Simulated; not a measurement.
Geometry relaxation of LaGd₃Cl₄O₄ (part 2 of 3)

The same run, continued: LaGd₃Cl₄O₄ (disordered cell, 12 atoms in the cell); DFT PBE, scalar-relativistic, plane waves, PAW, spin-polarised; cutoff 420 eV, 1×1×1 k-mesh, Gaussian smearing of 0.1 eV, collinear spins. The structure derives from a Materials Project entry. The run did not end well. It belongs to a series of runs on one base structure; here: atoms packed at random, overlaps relaxed. The run did not end well; see the last part.

Geometry of the input (Å; fractional positions):
```
6.2009  0.0000  0.0000
0.0000  6.2009  0.0000
0.0000  0.0000  6.2009
Cl 0.3200  0.2265  0.6708
Cl 0.0500  0.6300  0.0031
Cl 0.3747  0.9133  0.2848
Cl 0.8753  0.3151  0.5780
Gd 0.6572  0.4307  0.0839
Gd 0.8313  0.9093  0.5322
Gd 0.1184  0.2556  0.2588
La 0.4316  0.7262  0.6831
O  0.8706  0.0423  0.0551
O  0.6561  0.7159  0.8976
O  0.4314  0.4967  0.3458
O  0.7445  0.6771  0.3461
```

**The program's output, continued**
```
SCF iter   1: F=—  HF=-40855.631315 eV  |F-HF|=—  |Δ(HF+E_count)|=         —  Δρ=2.80e-2 (↑2.41e-2 ↓2.80e-2)  dr2=1.69e-1  dr2_m=1.44e0  M=21.000 μB ∫|m|=21.065 μB  β_m=0.30  ethr=2.22e-3  ⟨swp⟩=4.0  Hψ=427  notcnv=0  defer=20
preconditioner: auto → Resta (q_TF=auto, 2.423 Å⁻¹)  ε∞=5.6  [insulator: Δε(μ)=2.637 eV  Ē_g=11.684 eV  σ=0.100 eV  W_gap=1.00  n_scr=56 (ndim 8)  ℏωp=25.1 eV  f_vac=0.054  D(μ)=0.00/eV (n_scr^D=0)  ε∞_Penn≈5.6]
spin=Collinear: Resta preconditioning applied to the charge; magnetization (m = ρ↑ − ρ↓) channel mixes plain (no charge-response kernel on spin).
SCF iter   2: F=—  HF=-40855.855218 eV  |F-HF|=—  |Δ(HF+E_count)|=   2.24e-1  Δρ=2.02e-2 (↑1.74e-2 ↓2.02e-2)  dr2=8.23e-2  dr2_m=7.52e-1  M=21.000 μB ∫|m|=21.066 μB  β_m=0.65  ethr=1.44e-4  ⟨swp⟩=2.0  Hψ=277  notcnv=0  defer=20
SCF iter   3: F=—  HF=-40856.120561 eV  |F-HF|=—  |Δ(HF+E_count)|=   2.65e-1  Δρ=9.34e-4 (↑8.79e-4 ↓9.34e-4)  dr2=6.01e-3  dr2_m=2.13e-4  M=21.000 μB ∫|m|=21.066 μB  β_m=0.65  ethr=7.04e-5  ⟨swp⟩=2.5  Hψ=297  notcnv=0  defer=20
SCF iter   4: F=—  HF=-40856.119925 eV  |F-HF|=—  |Δ(HF+E_count)|=   6.36e-4  Δρ=4.96e-4 (↑3.69e-4 ↓4.96e-4)  dr2=1.47e-3  dr2_m=3.95e-5  M=21.000 μB ∫|m|=21.065 μB  β_m=0.65  ethr=5.14e-6  ⟨swp⟩=2.0  Hψ=284  notcnv=0  defer=20
SCF iter   5: F=—  HF=-40856.119774 eV  |F-HF|=—  |Δ(HF+E_count)|=   1.51e-4  Δρ=1.89e-4 (↑1.65e-4 ↓1.89e-4)  dr2=2.71e-4  dr2_m=7.12e-6  M=21.000 μB ∫|m|=21.065 μB  β_m=0.73  ethr=1.26e-6  ⟨swp⟩=2.0  Hψ=258  notcnv=0  defer=20
SCF iter   6: F=—  HF=-40856.119806 eV  |F-HF|=—  |Δ(HF+E_count)|=   3.16e-5  Δρ=1.05e-4 (↑1.02e-4 ↓1.05e-4)  dr2=1.10e-4  dr2_m=9.02e-7  M=21.000 μB ∫|m|=21.065 μB  β_m=0.64  ethr=2.31e-7  ⟨swp⟩=2.0  Hψ=257  notcnv=0  defer=20
SCF iter   7: F=-40856.119797 eV  HF=-40856.119795 eV  |F-HF|=2.24e-6  |Δ(HF+E_count)|=   1.06e-5  Δρ=2.57e-5 (↑2.32e-5 ↓2.57e-5)  dr2=9.64e-6  dr2_m=8.24e-8  M=21.000 μB ∫|m|=21.065 μB  ethr=8.55e-8  ⟨swp⟩=11.5  Hψ=860  notcnv=0
SCF 10 converged in 7 iterations: F = -40856.119797 eV  dr2 = 9.64e-6
relax step  10: F+E_penalty+E_count = -40856.11979750 eV  Δ(F+E_penalty+E_count) = -3.488e-1 eV  max|allowed force component| = 6.158e-1 eV/Å  Δτ_max = 0.1972 Å  (7 SCF iters, accepted)
```

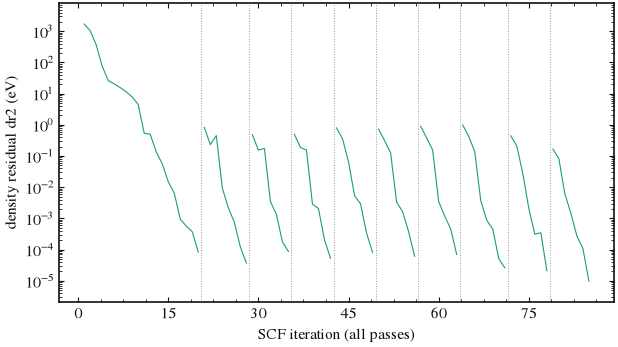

**Figure 1.** Convergence of the self-consistent field: density residual dr2 against the SCF iteration. The dotted lines part the SCF passes of the relaxation: geometry steps, rejected trials and re-solves on a re-selected basis. The 10 passes take 7 to 20 iterations each, 85 in all.

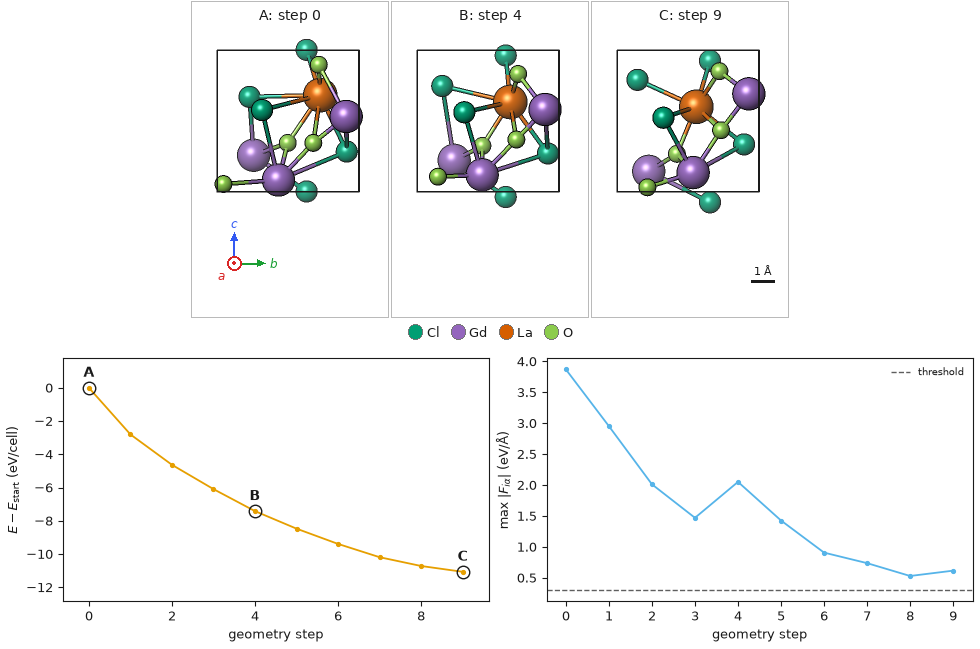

**Figure 2.** Frames of the relaxation (ball-and-stick view of the cell of the calculation, along the a axis) above the curves, on which the letters mark them (the first geometry is step 0 here and step 1 in the log).

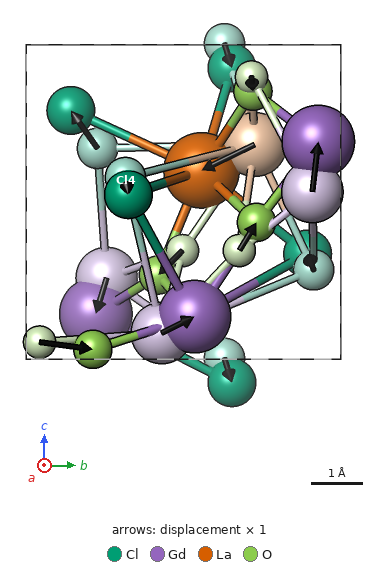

**Figure 3.** Start (faint) and end (solid) with the displacements as black arrows, at true length (ball-and-stick view of the cell of the calculation, along the a axis). The relaxation stopped without meeting its thresholds, so the last structure isn't shown to be converged. La8 moves most: 1.17 Å. Largest moves by element: La 1.17 Å, O 1.10 Å, Gd 1.00 Å, Cl 0.95 Å. The cell stays as it was. Among the contacts that change: Cl1–Gd7 2.850 → 4.269 Å, Cl3–La8 3.923 → 5.070 Å, Cl4–La8 4.338 → 3.360 Å, Cl2–Gd6 3.656 → 2.756 Å. New bonds form: Cl1–Gd7 (3.86 → 2.64 Å), Cl4–La8 (4.34 → 3.36 Å). Bonds break: Cl1–Gd7 (2.85 → 4.27 Å). Among the angles that change: Gd7–Cl3–La8 117.9° → 170.5°, Cl4–Gd6–O12 146.8° → 107.0°, Cl4–Gd6–O10 112.1° → 150.4°. Over 9 geometry steps the energy falls by 11.066 eV per cell of the calculation. Largest force component: 3.9 eV/Å at the start, 0.62 eV/Å at the end. (Atoms are counted from 1 in the order of the input.)

```
Step failed. What follows is not a result of the run: it is the report of the last solve that finished, which converged after 7 SCF iterations.
Magnetization: 21.0000 μB (69.0000 up, 48.0000 down)
Absolute magnetization: 21.0669 μB (∫|ρ↑−ρ↓|, with the PAW one-centre terms)
Spin contamination: 0.0249 ħ² per cell (⟨S²⟩ above its minimum at these occupations)
Per-site moments (μB) at R_I (Å): [(-0.0003817920288319507, 1.0885920274399183), (0.0007341468812017711, 1.136697579111057), (0.00010023678166895974, 1.043831701265205), (0.006972205483194097, 1.1324834611216048), (6.715315581623611, 0.8809276878493751), (6.6616721401915395, 0.8578190973356459), (6.65009978720569, 0.8568860193906779), (0.004119169962162246, 0.9156503052874206), (0.014551305861555511, 0.8568860193906779), (0.009860298143898591, 0.8748785031196507), (0.0030084402640185265, 0.8809276878493751), (0.004999733470367575, 0.8578190973356459)]
Free energy (F): -40856.119797 eV
Harris-Foulkes:  -40856.119795 eV  (|F-HF|=2.24e-6)
Internal energy: -40856.119797 eV  (E = F + TS)
E sigma→0 (E₀):  -40856.119797 eV
Fermi energy:    9.030653 eV
--- Per-component energies (eV) ---
  E_band       = -215.485269
  E_kinetic    = 2770.551782
  E_local      = -10444.895600  (includes V_loc(G=0)·N_el)
  E_nonlocal   = 1271.489521
  E_hartree    = 4240.586091
  E_xc         = -1574.169731
  E_vxc        = -1785.867707  (∫ρ·V_xc dr)
  E_paw        = -28036.420370  (= ΣΔE_a)
  E_vpaw       = -507.876146  (= ΣTr[D̂ρ^β])
  E_aug_tail   = 0.010130  (compensation charges beyond the density's cutoff)
  E_ewald      = -9083.271621
  E_smearing   = -0.000000  (= −TS)
  E_closure    = 0.000000  (closes the sum)
  Σ components = -40856.119797   (vs F -40856.119797, Δ=0.00e0)
--- Forces (eV/Å), atoms counted from 1 ---
  atom   1  Cl     0.26790167    -0.00870911    -0.00890654
  atom   2  Cl     0.01826765     0.11214118    -0.07145643
  atom   3  Cl    -0.61597496    -0.05565349     0.28421685
  atom   4  Cl     0.22720164     0.09679925    -0.14415415
  atom   5  Gd     0.07409913    -0.00731146     0.03596561
  atom   6  Gd    -0.14103119     0.14880376     0.18164951
  atom   7  Gd     0.17141064    -0.17400708    -0.01900645
  atom   8  La     0.20845711     0.06707879     0.04700734
  atom   9  O      0.16043023    -0.09371546    -0.27002618
  atom  10  O     -0.13945624     0.07934634     0.13849326
  atom  11  O      0.21714163     0.01340013    -0.22890252
  atom  12  O     -0.45017938    -0.17762103     0.05496134
  max |Σ_I F_I| component: 1.73e-3 eV/Å
--- Band table (eV) ---
  k-point 0 ↑: bands = ["-35.3760", "-34.9400", "-34.5601", "-22.5892", "-13.3982", "-13.2874", "-13.1077", "-13.0045", "-12.8007", "-12.6549", "-12.4689", "-12.3384", "-12.1126", "-8.8916", "-8.2606", "-7.5011", "-7.2666", "-7.1446", "-6.6050", "-6.5274", "-6.3241", "-5.6990", "-5.3342", "-4.7572", "3.6057", "3.8163", "3.9381", "4.0678", "4.3718", "4.5036", "4.5246", "4.6146", "4.8504", "4.9602", "5.0190", "5.0392", "5.0928", "5.1124", "5.1957", "5.2135", "5.2477", "5.2846", "5.3682", "5.3983", "5.4651", "5.5116", "5.5838", "5.6007", "5.6519", "5.7224", "5.7556", "5.8443", "5.8728", "5.9049", "5.9287", "5.9645", "6.1150", "6.2524", "6.3615", "6.4861", "6.5794", "6.7553", "6.8156", "6.9921", "7.1400", "7.2743", "7.4628", "7.6707", "7.7204", "11.3365", "11.8937", "12.1251", "12.1965", "12.2890", "12.3657", "12.4039", "12.4428", "12.5378", "12.6855", "12.9164", "13.0084", "13.2532", "13.3541", "13.6207"]
  k-point 0 ↓: bands = ["-32.3445", "-31.9223", "-31.5271", "-22.5843", "-11.8333", "-11.6771", "-11.3410", "-10.9271", "-10.8554", "-10.6145", "-10.4636", "-10.2988", "-10.0047", "-8.2766", "-7.9153", "-7.2704", "-7.2194", "-6.8082", "-6.4496", "-6.3581", "-6.0415", "-5.5588", "-5.2205", "-4.5637", "3.7010", "3.9145", "4.0339", "4.1683", "4.5530", "4.6513", "4.6817", "4.8006", "5.1552", "5.3824", "5.4658", "5.5150", "5.7684", "5.8580", "5.9910", "6.2863", "6.5025", "6.6218", "6.8573", "6.8736", "7.0436", "7.2764", "7.3537", "7.4287", "10.3409", "10.3675", "10.4149", "10.4300", "10.4948", "10.6046", "10.6824", "10.7252", "10.7516", "10.8374", "10.8797", "11.0267", "11.0619", "11.0897", "11.1379", "11.1753", "11.2272", "11.2647", "11.3027", "11.3362", "11.3656", "11.8055", "12.1184", "12.2544", "12.3226", "12.3954", "12.4416", "12.5153", "12.5914", "12.8077", "13.0519", "13.4120", "13.4522", "13.7216", "13.7984", "13.9683"]
End of that report.
Error: geometry relaxation did not converge after 10 steps: max|allowed force component| = 6.16e-1 eV/Å (threshold 3.0e-1). Raise `relax.max_steps` over both its present limit and 10, loosen `relax.f_tol`, or start from a geometry closer to equilibrium. Where this run's directory can be resumed (`checkpoint.write`), a resume goes on for up to `relax.max_steps` more
```

**Trajectory as extended XYZ (Å, eV, eV/Å), 10 frames, from step=1 to step=10**
```
12
Lattice="6.2009 0.0000 0.0000 0.0000 6.2009 0.0000 0.0000 0.0000 6.2009" Properties=species:S:1:pos:R:3:forces:R:3 step=1 energy=-40845.05356
Cl    1.9845    1.4045    4.1595    0.6363  -1.3136   2.1442
Cl    0.3102    3.9063    0.0193    1.6140  -1.1354  -0.6843
Cl    2.3235    5.6630    1.7661   -0.8216   1.7696  -0.8355
Cl    5.4277    1.9539    3.5840   -1.3035   1.5647  -0.1421
Gd    4.0752    2.6709    0.5204   -0.1338  -0.8867   2.6937
Gd    5.1550    5.6386    3.3003    0.8951  -1.3188  -0.5968
Gd    0.7342    1.5850    1.6046    1.6213   0.1213  -1.8395
La    2.6760    4.5030    4.2356   -3.8697  -1.7484  -1.9114
O     5.3986    0.2622    0.3418    0.9753   3.7764   2.4961
O     4.0685    4.4392    5.5660    0.4402   0.4544  -1.0872
O     2.6753    3.0799    2.1443   -1.4857  -2.0668  -1.3277
O     4.6168    4.1988    2.1459    1.4367   0.7842   1.0922
12
Lattice="6.2009 0.0000 0.0000 0.0000 6.2009 0.0000 0.0000 0.0000 6.2009" Properties=species:S:1:pos:R:3:forces:R:3 step=2 energy=-40847.85769
Cl    2.0053    1.3437    4.2513    0.3521  -1.2055   1.9131
Cl    0.3765    3.8572   -0.0149    0.9820  -0.5617  -0.7986
Cl    2.2937    5.7301    1.7298   -0.2323   0.5794  -0.4786
Cl    5.3872    2.0090    3.5611   -0.6242   0.7481  -0.4084
Gd    4.0816    2.6596    0.5957    0.2155  -0.2833   1.5780
Gd    5.2044    5.6186    3.2993    0.7776  -0.3031   0.2206
Gd    0.7973    1.6068    1.5533    0.5858   0.3735  -0.9732
La    2.5513    4.4236    4.1870   -1.8609  -1.6118  -1.1557
O     5.4330    0.4225    0.4472    0.6219   2.9523   2.1145
O     4.0427    4.4256    5.4991   -0.1081   0.1802  -1.5856
O     2.6148    3.0072    2.1051   -1.3428  -1.2362  -0.8323
O     4.6580    4.2013    2.1738    0.6347   0.3662   0.4063
12
Lattice="6.2009 0.0000 0.0000 0.0000 6.2009 0.0000 0.0000 0.0000 6.2009" Properties=species:S:1:pos:R:3:forces:R:3 step=3 energy=-40849.68554
Cl    2.0167    1.2657    4.3608    0.2305  -0.9656   1.6348
Cl    0.4236    3.8382   -0.0714    0.5149  -0.2147  -0.7445
Cl    2.2834    5.7498    1.7074   -0.0808   0.1511  -0.2739
Cl    5.3618    2.0427    3.5384   -0.3086   0.3394  -0.3162
Gd    4.0971    2.6730    0.6538    0.4171   0.1126   0.8141
Gd    5.2474    5.6124    3.3269    0.6955   0.2972   0.9293
Gd    0.8291    1.6298    1.5234    0.3870   0.2874  -0.4683
La    2.4771    4.3243    4.1202   -0.7670  -1.4384  -0.9335
O     5.4426    0.5770    0.5657   -0.1510   2.0119   1.3618
O     4.0372    4.4171    5.4026   -0.2349   0.0295  -1.5884
O     2.5475    2.9490    2.0658   -0.8340  -0.5576  -0.2731
O     4.6822    4.2264    2.1943    0.1301  -0.0574  -0.1411
12
Lattice="6.2009 0.0000 0.0000 0.0000 6.2009 0.0000 0.0000 0.0000 6.2009" Properties=species:S:1:pos:R:3:forces:R:3 step=4 energy=-40851.14658
Cl    2.0339    1.1698    4.5037    0.1415  -0.6044   1.2705
Cl    0.4553    3.8346   -0.1477    0.1722  -0.0033  -0.5278
Cl    2.2762    5.7506    1.6891   -0.1604   0.0373  -0.1105
Cl    5.3478    2.0642    3.5180   -0.0662   0.0552  -0.1330
Gd    4.1270    2.7213    0.6972    0.4623   0.3894   0.2775
Gd    5.2929    5.6103    3.4095    0.3525   0.3150   1.4707
Gd    0.8521    1.6457    1.4998    0.3521  -0.1544  -0.4298
La    2.4283    4.1941    4.0237   -0.1031  -1.1433  -0.8729
O     5.3895    0.7345    0.6745   -0.7974   1.2412   0.5435
O     4.0377    4.4045    5.2620    0.0044   0.0703  -1.2815
O     2.5013    2.9065    2.0417   -0.3323  -0.0958   0.1260
O     4.7038    4.2692    2.2162   -0.0200  -0.1086  -0.3278
12
Lattice="6.2009 0.0000 0.0000 0.0000 6.2009 0.0000 0.0000 0.0000 6.2009" Properties=species:S:1:pos:R:3:forces:R:3 step=5 energy=-40852.47129
Cl    2.0715    1.0887    4.6372    0.0901  -0.2878   1.0480
Cl    0.4775    3.8660   -0.2254   -0.0154   0.1721  -0.4157
Cl    2.2367    5.7139    1.6820   -0.2124  -0.0495   0.0826
Cl    5.3834    2.0536    3.4862    0.1502  -0.1329  -0.1724
Gd    4.1656    2.8344    0.7467    0.3243   0.5625   0.0455
Gd    5.3170    5.5901    3.6070    0.2489   0.4264   2.0514
Gd    0.8668    1.6085    1.3816    0.0981  -0.6716  -0.7799
La    2.4170    4.0644    3.9365    0.1560  -0.9822  -0.7896
O     5.2826    0.8983    0.6654   -0.8430   0.8277  -0.0599
O     4.0451    4.4098    5.1631    0.1547   0.1157  -0.8281
O     2.4525    2.8446    2.0149    0.0391   0.1105   0.2093
O     4.7301    4.3328    2.2927   -0.1878  -0.0971  -0.3918
12
Lattice="6.2009 0.0000 0.0000 0.0000 6.2009 0.0000 0.0000 0.0000 6.2009" Properties=species:S:1:pos:R:3:forces:R:3 step=6 energy=-40853.52520
Cl    2.0936    1.0425    4.7541    0.0403  -0.0925   0.7988
Cl    0.4848    3.8978   -0.2840    0.0113   0.2517  -0.3179
Cl    2.2075    5.6842    1.6979   -0.1820  -0.1267   0.1754
Cl    5.4186    2.0383    3.4476    0.3153  -0.2337  -0.1166
Gd    4.1977    2.9342    0.7748    0.0760   0.8227   0.0696
Gd    5.3294    5.5785    3.8012    0.3232   0.5285   1.4266
Gd    0.8802    1.5506    1.2614   -0.2718  -0.6651  -0.9607
La    2.4246    3.9571    3.8665    0.2001  -0.8555  -0.5764
O     5.1874    1.0137    0.6279   -0.3061   0.5777  -0.3430
O     4.0505    4.4110    5.0966   -0.1095  -0.0894   0.0983
O     2.4247    2.7972    1.9923    0.0469  -0.1483  -0.1500
O     4.7467    4.4001    2.3514   -0.1381   0.0279  -0.1063
12
Lattice="6.2009 0.0000 0.0000 0.0000 6.2009 0.0000 0.0000 0.0000 6.2009" Properties=species:S:1:pos:R:3:forces:R:3 step=7 energy=-40854.44289
Cl    2.1157    1.0104    4.8616    0.0612  -0.0478   0.3272
Cl    0.4971    3.9452   -0.3395    0.1497   0.2004  -0.1799
Cl    2.1721    5.6507    1.7351   -0.1951  -0.1172   0.2918
Cl    5.4885    2.0131    3.4119    0.3714  -0.1791  -0.1501
Gd    4.2236    3.0541    0.8112   -0.1729   0.9075   0.0175
Gd    5.3369    5.5924    3.9955    0.3638   0.7403   0.6020
Gd    0.8733    1.4769    1.1062   -0.4127  -0.3997  -0.6317
La    2.4547    3.8287    3.8022    0.2431  -0.7094  -0.2158
O     5.1075    1.1290    0.5229    0.1469   0.2267  -0.4187
O     4.0244    4.4159    5.1016   -0.5797  -0.3429   0.7539
O     2.3918    2.7236    1.9437    0.1729  -0.2950  -0.5723
O     4.7601    4.4653    2.4354   -0.1421   0.0164   0.1736
12
Lattice="6.2009 0.0000 0.0000 0.0000 6.2009 0.0000 0.0000 0.0000 6.2009" Properties=species:S:1:pos:R:3:forces:R:3 step=8 energy=-40855.24150
Cl    2.1413    0.9554    4.9248    0.2385  -0.1052  -0.2614
Cl    0.5375    3.9927   -0.3950    0.1637   0.0896  -0.0530
Cl    2.1047    5.6112    1.8213   -0.3504  -0.0609   0.4091
Cl    5.6006    1.9958    3.3534    0.3567   0.0177  -0.1777
Gd    4.2552    3.1989    0.8365   -0.2365   0.5488   0.0390
Gd    5.2978    5.6595    4.1715    0.0425   0.4746   0.1464
Gd    0.8520    1.4114    0.9706   -0.3152  -0.1915   0.0786
La    2.5107    3.6498    3.7487    0.2512  -0.3756   0.0775
O     5.0615    1.2411    0.3879    0.2744  -0.0010  -0.4256
O     3.9453    4.4294    5.1718   -0.5659  -0.1970   0.6401
O     2.3936    2.6372    1.8419    0.3669  -0.1190  -0.7373
O     4.7456    4.5229    2.5543   -0.2260  -0.0819   0.2635
12
Lattice="6.2009 0.0000 0.0000 0.0000 6.2009 0.0000 0.0000 0.0000 6.2009" Properties=species:S:1:pos:R:3:forces:R:3 step=9 energy=-40855.77103
Cl    2.1901    0.8892    4.8967    0.2209  -0.0033  -0.0463
Cl    0.5719    4.0209   -0.4291    0.0434   0.1228  -0.0516
Cl    1.9786    5.5793    1.9682   -0.5297  -0.0547   0.3290
Cl    5.7133    2.0077    3.2988    0.3079   0.0255  -0.2195
Gd    4.2814    3.2919    0.8416    0.0351   0.1028   0.1324
Gd    5.2319    5.7203    4.2586   -0.1878   0.1721   0.1426
Gd    0.8537    1.3802    0.9183   -0.0485  -0.1224   0.0809
La    2.5573    3.5181    3.7291    0.2503  -0.1336   0.1483
O     5.0787    1.3052    0.2798    0.2110  -0.1043  -0.3574
O     3.8562    4.4460    5.2420   -0.2453   0.0962   0.2019
O     2.4373    2.6057    1.7357    0.3134   0.0039  -0.5260
O     4.6953    4.5406    2.6479   -0.3713  -0.1048   0.1652
```

The PBE relaxation behind this (12 atoms in its input) lasted 15 s of wall time on 8 threads of AMD EPYC 7R43 (Zen 3), with a peak memory of 0.58 GiB. The command was `dft run input.yaml --threads 8 --pin off --max-ram 14336MiB --backend cpu --events-out ev --progress --plain --runs-dir out`. The host was shared, and the program was a development build.
